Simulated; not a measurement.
# GaN: single-point calculation (part 1 of 2)

The run: single-point calculation of GaN (slab, 24 atoms in the cell). Method and program: DFT PBEsol, scalar-relativistic, plane waves, PAW, no spin polarisation.

The structure derives from an entry of the Crystallography Open Database. It belongs to a series of runs on one base structure; here: vacuum: 3. Figures and captions count atoms from 1; the log counts them from 0 in places.

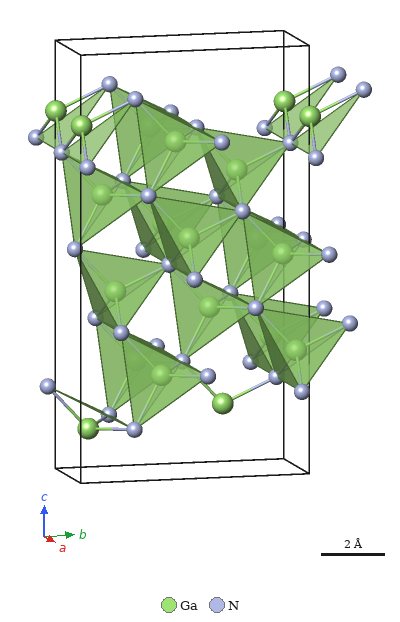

Figure 1. The input geometry (polyhedral view of the cell of the calculation, seen slightly off an axis; polyhedra are completed across the faces of the cell). An atom can appear more than once, as a periodic image.

## Input file
```yaml
crystal:
  lattice:
    - [3.1825784872, 0.0, 0.0]
    - [0.0, 7.5680288786, 0.0]
    - [0.0, 0.0, 13.8648234265]
  atoms:
    - { symbol: Ga, position: [0.5, 0.0888008181, 0.1081874578] }
    - { symbol: "N", position: [0.0, 0.2351497607, 0.1199770504] }
    - { symbol: Ga, position: [0.5, 0.6772232975, 0.1535895456] }
    - { symbol: "N", position: [0.5, 0.9119947196, 0.2107812259] }
    - { symbol: Ga, position: [0.0, 0.3540682564, 0.2443937211] }
    - { symbol: "N", position: [0.5, 0.500417199, 0.2561833137] }
    - { symbol: Ga, position: [0.0, 0.9424907358, 0.2897958088] }
    - { symbol: "N", position: [0.0, 0.1772621579, 0.3469874892] }
    - { symbol: Ga, position: [0.5, 0.6193356947, 0.3805999843] }
    - { symbol: "N", position: [0.0, 0.7656846374, 0.3923895769] }
    - { symbol: Ga, position: [0.5, 0.2077581742, 0.4260020721] }
    - { symbol: "N", position: [0.5, 0.4425295963, 0.4831937524] }
    - { symbol: Ga, position: [0.0, 0.8846031331, 0.5168062476] }
    - { symbol: "N", position: [0.5, 0.0309520757, 0.5285958402] }
    - { symbol: Ga, position: [0.0, 0.4730256125, 0.5622083353] }
    - { symbol: "N", position: [0.0, 0.7077970346, 0.6194000157] }
    - { symbol: Ga, position: [0.5, 0.1498705714, 0.6530125108] }
    - { symbol: "N", position: [0.0, 0.2962195141, 0.6648021034] }
    - { symbol: Ga, position: [0.5, 0.7382930509, 0.6984145986] }
    - { symbol: "N", position: [0.5, 0.9730644729, 0.7556062789] }
    - { symbol: Ga, position: [0.0, 0.4151380097, 0.7892187741] }
    - { symbol: "N", position: [0.5, 0.5614869524, 0.8010083667] }
    - { symbol: Ga, position: [0.0, 0.0035604892, 0.8346208618] }
    - { symbol: "N", position: [0.0, 0.2383319113, 0.8918125422] }
basis:
  ecutwfc: 420
kpoints:
  mp_grid: { grid: [8, 4, 1] }
hamiltonian:
  xc: pbesol
scf:
  occupations: { method: gaussian, width: 0.05 }
  max_iter: 76
output:
  forces: true
  stress: true
  eigenvalues: true
efield:
  axis: 3
  dipole_correction: true
  ramp_width: 0.04
```

Command:
```bash
dft run input.yaml --threads 2 --pin off --max-ram 5120MiB --backend cpu --events-out ev --progress --plain --runs-dir out
```

## The program's output
```
Engine: dft, x86_64-unknown-linux-gnu
Pseudopotentials: kind: paw
Pseudopotential: Ga, paw, valence charge 13, recommended cutoff 420 eV (normal), Ga.paw
Pseudopotential: N, paw, valence charge 5, recommended cutoff 420 eV (normal), N.paw
Functional definition: PBEsol
  exchange = pbesol_x
  correlation = pbesol_c
Crystal: 24 atoms, lattice volume = 333.946 Å³
Basis set: ecut = 420 eV, 6561 PW (Γ), exchange–correlation on 48×108×192 points (8 copies of the dense FFT grid, shifted against one another)
Bands: 132, of which v1, the nominal top of the filled ones, is band 108 counted from 1 (107 counted from 0)
Symmetry: 2 space group operations
Space group: Pm (ITA 6), of the structure as read, at distance tolerance 6.9e-5 Å
k-points: 15 of 32 (time reversal used)
Non-local potential: Ga, projectors of the file, l = 0: 2, l = 1: 2, l = 2: 3, l = 3: 1
Non-local potential: N, projectors of the file, l = 0: 2, l = 1: 2, l = 2: 1
PAW form: soft (Blöchl's): semilocal exchange-correlation on the pseudo side does not see the compensation charge
PAW frozen core: Ga, regenerated for the run's functional, and the local potential with it (the file was generated under x = pbe(κ = 0.804, μ = 0.2195149727645171), c = pbe(β = 0.06672455060314922))
PAW frozen core: N, regenerated for the run's functional, and the local potential with it (the file was generated under x = pbe(κ = 0.804, μ = 0.2195149727645171), c = pbe(β = 0.06672455060314922))
PAW one-centre angular grid: Ga, 590 points (default); XC on 64 Gauss nodes
PAW one-centre angular grid: N, 110 points (default); XC on 64 Gauss nodes
Initial density: superposition of atomic densities (neutral atoms: chi_scale 0, normalization atom), corrected by the library's trained network
Initial wavefunctions: pseudopotential atomic-orbital guess
Functional: x = pbesol(κ = 0.804, μ = 0.12345679012345678), c = pbesol(β = 0.046)
SCF iter   1: F=—  HF=-49542.006942 eV  |F-HF|=—  |Δ(HF+E_count)|=         —  Δρ=1.79e-1  dr2=1.27e3  ethr=1.77e-3  p=-2.536 e·Å  D=-1.37e0 V/Å  ΔV_dip=19.06 eV  dr2_dipole=3.73e3  V_vac-E_F(+/−)=11.16/-7.34 eV  ⟨swp⟩=8.9  Hψ=9903  notcnv=0  defer=98
efield: sawtooth ramp at fractional position 0.9800 (placed from the atoms, in the widest stretch of the axis that holds none; the zero of the levels goes with the place), width 0.0400; the density the first Hamiltonian is built on has a dipole p = -2.536 e·Å; the dipole correction subtracts the counter field D = -1.37e0 V/Å, which shifts the + side's vacuum level by +19.06 eV against the − side's; the planar-averaged density in the ramp window peaks in size at 4.2e-1 e/Å³
preconditioner: auto → LDOS  [metal: Δε(μ)=0.033 eV  Ē_g=15.404 eV  σ=0.050 eV  W_gap=0.34  n_scr=98 (ndim 8)  ℏωp=29.9 eV  f_vac=0.120  D(μ)=10.13/eV (n_scr^D=72)  β→1.0]
SCF iter   2: F=—  HF=-49622.636262 eV  |F-HF|=—  |Δ(HF+E_count)|=    8.06e1  Δρ=3.13e-1  dr2=1.41e3  ethr=1.77e-3  p=1.108 e·Å  D=6.01e-1 V/Å  ΔV_dip=-8.33 eV  dr2_dipole=7.68e2  V_vac-E_F(+/−)=-7.49/2.91 eV  ⟨swp⟩=15.1  Hψ=17271  notcnv=0  defer=274
SCF iter   3: F=—  HF=-49523.360385 eV  |F-HF|=—  |Δ(HF+E_count)|=    9.93e1  Δρ=1.86e-1  dr2=3.44e2  ethr=1.77e-3  p=0.592 e·Å  D=3.21e-1 V/Å  ΔV_dip=-4.45 eV  dr2_dipole=2.57e2  V_vac-E_F(+/−)=-2.63/3.29 eV  ⟨swp⟩=9.1  Hψ=7995  notcnv=0  defer=266
SCF iter   4: F=—  HF=-49469.781252 eV  |F-HF|=—  |Δ(HF+E_count)|=    5.36e1  Δρ=5.23e-2  dr2=3.79e1  ethr=1.77e-3  p=0.060 e·Å  D=3.28e-2 V/Å  ΔV_dip=-0.45 eV  dr2_dipole=4.00e0  V_vac-E_F(+/−)=0.93/1.18 eV  ⟨swp⟩=11.5  Hψ=8544  notcnv=0  defer=284
SCF iter   5: F=—  HF=-49465.586763 eV  |F-HF|=—  |Δ(HF+E_count)|=    4.19e0  Δρ=2.74e-2  dr2=1.38e1  ethr=1.77e-3  p=0.022 e·Å  D=1.21e-2 V/Å  ΔV_dip=-0.17 eV  dr2_dipole=8.64e0  V_vac-E_F(+/−)=1.62/1.54 eV  ⟨swp⟩=6.5  Hψ=4197  notcnv=0  defer=289
SCF iter   6: F=—  HF=-49463.906806 eV  |F-HF|=—  |Δ(HF+E_count)|=    1.68e0  Δρ=2.01e-2  dr2=3.53e0  ethr=1.77e-3  p=-0.235 e·Å  D=-1.28e-1 V/Å  ΔV_dip=1.77 eV  dr2_dipole=2.19e-1  V_vac-E_F(+/−)=3.62/1.74 eV  ⟨swp⟩=5.8  Hψ=3511  notcnv=0  defer=292
SCF iter   7: F=—  HF=-49463.706473 eV  |F-HF|=—  |Δ(HF+E_count)|=   2.00e-1  Δρ=1.37e-2  dr2=2.65e0  ethr=1.63e-3  p=-0.340 e·Å  D=-1.84e-1 V/Å  ΔV_dip=2.56 eV  dr2_dipole=3.46e0  V_vac-E_F(+/−)=4.03/1.56 eV  ⟨swp⟩=3.7  Hψ=2529  notcnv=0  defer=291
SCF iter   8: F=—  HF=-49463.542211 eV  |F-HF|=—  |Δ(HF+E_count)|=   1.64e-1  Δρ=1.13e-2  dr2=1.11e0  ethr=1.23e-3  p=-0.383 e·Å  D=-2.07e-1 V/Å  ΔV_dip=2.88 eV  dr2_dipole=4.97e-2  V_vac-E_F(+/−)=4.38/1.66 eV  ⟨swp⟩=2.9  Hψ=1907  notcnv=0  defer=288
SCF iter   9: F=—  HF=-49463.452300 eV  |F-HF|=—  |Δ(HF+E_count)|=   8.99e-2  Δρ=4.48e-3  dr2=2.16e-1  ethr=5.16e-4  p=-0.457 e·Å  D=-2.47e-1 V/Å  ΔV_dip=3.43 eV  dr2_dipole=9.73e-3  V_vac-E_F(+/−)=4.82/1.65 eV  ⟨swp⟩=3.9  Hψ=2384  notcnv=0  defer=291
SCF iter  10: F=—  HF=-49463.448910 eV  |F-HF|=—  |Δ(HF+E_count)|=   3.39e-3  Δρ=5.48e-3  dr2=2.87e-1  ethr=9.99e-5  p=-0.466 e·Å  D=-2.53e-1 V/Å  ΔV_dip=3.50 eV  dr2_dipole=3.13e-1  V_vac-E_F(+/−)=4.86/1.62 eV  ⟨swp⟩=3.0  Hψ=1976  notcnv=0  defer=289  recentre
SCF iter  11: F=—  HF=-49463.437064 eV  |F-HF|=—  |Δ(HF+E_count)|=   1.18e-2  Δρ=2.92e-3  dr2=6.53e-2  ethr=9.99e-5  p=-0.470 e·Å  D=-2.54e-1 V/Å  ΔV_dip=3.53 eV  dr2_dipole=2.48e-2  V_vac-E_F(+/−)=4.96/1.71 eV  ⟨swp⟩=3.4  Hψ=1883  notcnv=0  defer=291
SCF iter  12: F=—  HF=-49463.431831 eV  |F-HF|=—  |Δ(HF+E_count)|=   5.23e-3  Δρ=8.53e-4  dr2=3.23e-3  ethr=3.02e-5  p=-0.480 e·Å  D=-2.60e-1 V/Å  ΔV_dip=3.61 eV  dr2_dipole=7.92e-6  V_vac-E_F(+/−)=5.02/1.70 eV  ⟨swp⟩=2.5  Hψ=2130  notcnv=0  defer=289
SCF iter  13: F=—  HF=-49463.431926 eV  |F-HF|=—  |Δ(HF+E_count)|=   9.44e-5  Δρ=5.57e-4  dr2=3.96e-3  ethr=1.49e-6  p=-0.478 e·Å  D=-2.59e-1 V/Å  ΔV_dip=3.59 eV  dr2_dipole=9.31e-3  V_vac-E_F(+/−)=5.02/1.71 eV  ⟨swp⟩=2.3  Hψ=3453  notcnv=0  defer=287
SCF iter  14: F=—  HF=-49463.431823 eV  |F-HF|=—  |Δ(HF+E_count)|=   1.02e-4  Δρ=4.39e-4  dr2=1.32e-3  ethr=1.49e-6  p=-0.475 e·Å  D=-2.58e-1 V/Å  ΔV_dip=3.57 eV  dr2_dipole=9.59e-4  V_vac-E_F(+/−)=5.01/1.72 eV  ⟨swp⟩=2.0  Hψ=2099  notcnv=0  defer=287
SCF iter  15: F=—  HF=-49463.431787 eV  |F-HF|=—  |Δ(HF+E_count)|=   3.58e-5  Δρ=2.12e-4  dr2=2.67e-4  ethr=6.11e-7  p=-0.475 e·Å  D=-2.58e-1 V/Å  ΔV_dip=3.57 eV  dr2_dipole=6.85e-5  V_vac-E_F(+/−)=5.01/1.73 eV  ⟨swp⟩=2.0  Hψ=1873  notcnv=0  defer=287
SCF iter  16: F=—  HF=-49463.431777 eV  |F-HF|=—  |Δ(HF+E_count)|=   1.05e-5  Δρ=8.58e-5  dr2=3.30e-5  ethr=1.24e-7  p=-0.475 e·Å  D=-2.58e-1 V/Å  ΔV_dip=3.57 eV  dr2_dipole=1.38e-6  V_vac-E_F(+/−)=5.01/1.73 eV  ⟨swp⟩=2.0  Hψ=3156  notcnv=0  defer=287
SCF iter  17: F=—  HF=-49463.431969 eV  |F-HF|=—  |Δ(HF+E_count)|=   1.92e-4  Δρ=5.64e-5  dr2=1.58e-5  ethr=1.53e-8  p=-0.475 e·Å  D=-2.58e-1 V/Å  ΔV_dip=3.57 eV  dr2_dipole=9.74e-7  V_vac-E_F(+/−)=5.01/1.73 eV  ⟨swp⟩=2.0  Hψ=3256  notcnv=0  defer=287
SCF iter  18: F=—  HF=-49463.431968 eV  |F-HF|=—  |Δ(HF+E_count)|=   5.37e-7  Δρ=4.16e-5  dr2=7.86e-6  ethr=7.31e-9  p=-0.475 e·Å  D=-2.58e-1 V/Å  ΔV_dip=3.57 eV  dr2_dipole=1.39e-6  V_vac-E_F(+/−)=5.01/1.73 eV  ⟨swp⟩=2.0  Hψ=2465  notcnv=0  defer=287
SCF iter  19: F=—  HF=-49463.431967 eV  |F-HF|=—  |Δ(HF+E_count)|=   9.93e-7  Δρ=1.90e-5  dr2=1.54e-6  ethr=3.64e-9  p=-0.475 e·Å  D=-2.58e-1 V/Å  ΔV_dip=3.57 eV  dr2_dipole=5.00e-7  V_vac-E_F(+/−)=5.01/1.73 eV  ⟨swp⟩=2.0  Hψ=2105  notcnv=0  defer=287
SCF iter  20: F=—  HF=-49463.431967 eV  |F-HF|=—  |Δ(HF+E_count)|=   7.87e-8  Δρ=9.56e-6  dr2=4.93e-7  ethr=7.14e-10  p=-0.475 e·Å  D=-2.58e-1 V/Å  ΔV_dip=3.57 eV  dr2_dipole=1.09e-9  V_vac-E_F(+/−)=5.01/1.73 eV  ⟨swp⟩=2.5  Hψ=2938  notcnv=0  defer=287
SCF iter  21: F=—  HF=-49463.431967 eV  |F-HF|=—  |Δ(HF+E_count)|=   2.04e-8  Δρ=5.37e-6  dr2=1.70e-7  ethr=2.28e-10  p=-0.475 e·Å  D=-2.58e-1 V/Å  ΔV_dip=3.57 eV  dr2_dipole=6.27e-10  V_vac-E_F(+/−)=5.01/1.73 eV  ⟨swp⟩=2.0  Hψ=2994  notcnv=0  defer=287
SCF iter  22: F=—  HF=-49463.431967 eV  |F-HF|=—  |Δ(HF+E_count)|=   8.24e-9  Δρ=4.16e-6  dr2=1.13e-7  ethr=4.63e-11  p=-0.475 e·Å  D=-2.58e-1 V/Å  ΔV_dip=3.57 eV  dr2_dipole=7.26e-8  V_vac-E_F(+/−)=5.01/1.73 eV  ⟨swp⟩=20.5  Hψ=13785  notcnv=0
SCF iter  23: F=-49463.431967 eV  HF=-49463.431967 eV  |F-HF|=7.09e-8  |Δ(HF+E_count)|=   6.28e-9  Δρ=2.65e-6  dr2=4.43e-8  ethr=4.63e-11  p=-0.475 e·Å  D=-2.58e-1 V/Å  ΔV_dip=3.57 eV  dr2_dipole=3.71e-8  V_vac-E_F(+/−)=5.01/1.73 eV  ⟨swp⟩=3.5  Hψ=5299  notcnv=0
WARN: efield: at this solve's end the planar-averaged density reaches 4.22e-1 e/Å³ inside the ramp window [0.9079, 0.0921] (bound 1e-5 e/Å³); the window's nearer edge stands 0.22 Å from this solve's nearest atom along the axis. Its work functions, free energy, forces, stress, dipole, levels and responses can be off, and this figure does not tell by how much. The cell may have no vacuum along `efield.axis`. A short vacuum, a low `basis.ecutwfc` or `basis.ecutrho_ratio` and negative occupations (`scf.occupations.method`) can put density there. See the manual's quickstart, § The vacuum guard
SCF 1 converged in 23 iterations: F = -49463.431967 eV  dr2 = 4.43e-8
  greatest PAW one-centre occupation: 0.996 electrons in one spin orbital (limit 2), on the Ga atom at site 0 (counted from 0), in its partial waves of l = 2
```

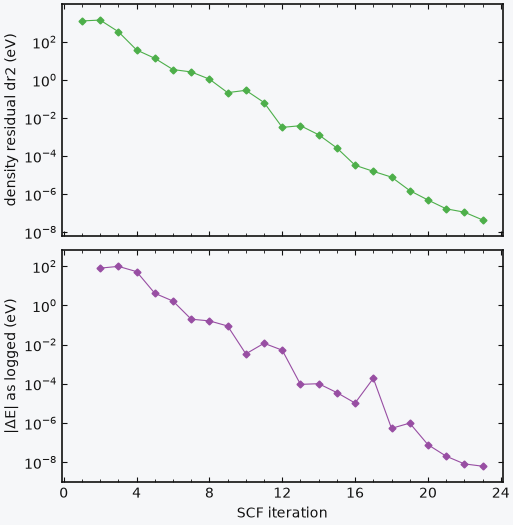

Figure 2. Convergence of the self-consistent field: density residual dr2 and size of the energy change against the SCF iteration. The residual falls almost steadily, with no more than small rises.

```
SCF converged after 23 iterations
Free energy (F): -49463.431967 eV
Harris-Foulkes:  -49463.431967 eV  (|F-HF|=7.09e-8)
Internal energy: -49463.415332 eV  (E = F + TS)
E sigma→0 (E₀):  -49463.423650 eV
Entropy (-TS):   -0.016635 eV (-0.693 meV/atom)
Fermi energy:    7.260267 eV
Dipole field:    D = -0.257783 V/Å  (p = -0.475740 e·Å, saw-weighted, corrected)
Work function:   Φ+ = 5.0148 eV (in doubt: plateau slope 8.9e0 eV/Å)   Φ− = 1.7241 eV (in doubt: plateau slope 1.0e1 eV/Å)
Levels:          The Fermi level and band energies are counted from a zero that moves with the ramp; work functions are not
Vacuum region:   at the solve's end the planar-averaged density reaches 4.22e-1 e/Å³ inside the ramp window [0.9079, 0.0921] (bound 1e-5 e/Å³)
--- Per-component energies (eV) ---
  E_band       = -695.443417
  E_kinetic    = 2937.146581
  E_local      = -37648.853571  (includes V_loc(G=0)·N_el)
  E_nonlocal   = 5700.898417
  E_hartree    = 17576.275324
  E_xc         = -1523.029937
  E_vxc        = -1593.332444  (∫ρ·V_xc dr)
  E_paw        = -24901.236494  (= ΣΔE_a)
  E_vpaw       = -5229.312385  (= ΣTr[D̂ρ^β])
  E_aug_tail   = 0.000500  (compensation charges beyond the density's cutoff)
  E_efield     = 0.061319  (sawtooth field / dipole correction)
  E_vefield    = -14.557216  (∫n·V_field dr)
  E_ewald      = -11615.370391
  E_core_change = 10.692920  (= ΣΔE_core)
  E_smearing   = -0.016635  (= −TS)
  E_closure    = -0.000000  (closes the sum)
  Σ components = -49463.431967   (vs F -49463.431967, Δ=0.00e0)
```

Cost: the PBEsol single point behind this (24 atoms in its input) took 52 s (wall time) on 2 threads of Intel Xeon 6975P-C (Granite Rapids), with a peak memory of 1.1 GiB. The host was shared with other jobs. The program was a development build.
